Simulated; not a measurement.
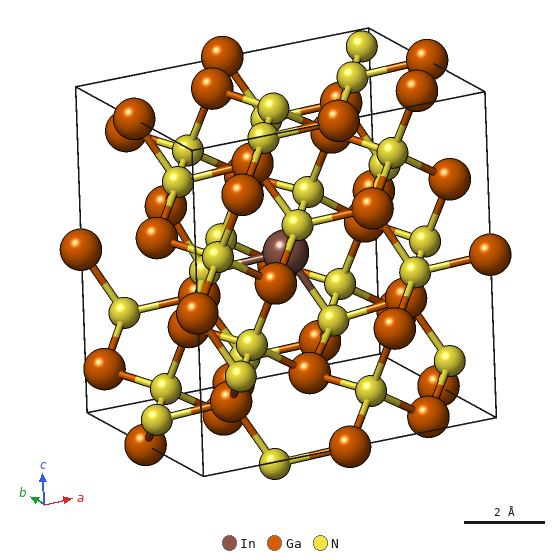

The figure gives a ball-and-stick picture of the atoms, viewed slightly off an axis. Thin lines show the supercell, with boundary atoms drawn in all their periodic places. The host is GaN, in a cell of 48 sites, and the cell carries a charge of +1.

Q: What imperfection does the supercell contain?

A: Indium on a gallium site (a substitutional impurity). It is bonded to four N in a tetrahedral arrangement at about 2.1 Å.

Calculation details: DFT PBE, scalar-relativistic, plane waves, PAW; an energy cutoff of 420 eV, k-point mesh 2×2×2, Gaussian smearing of 0.01 eV, collinear spins.

Q: Is the defect magnetic?

A: No net moment in this solution; with an odd number of electrons that comes from partly filled bands.

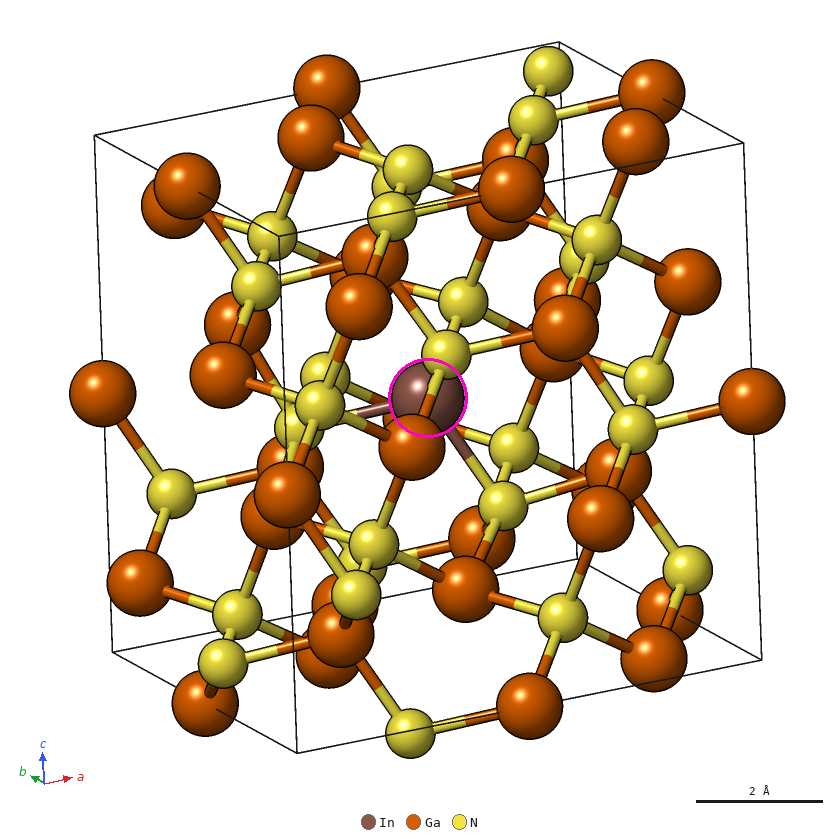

The same cell with a ring at the defect's site.

The atoms were relaxed in the host's cell with the program, DFT PBE, scalar-relativistic, plane waves, PAW.

Cost: a run of the PBE relaxation behind this (48 atoms in its input) took 2.8 min of wall time on 4 threads of Arm Neoverse V1, with a peak memory of 3 GiB. The machine was shared, and the program was a development build.
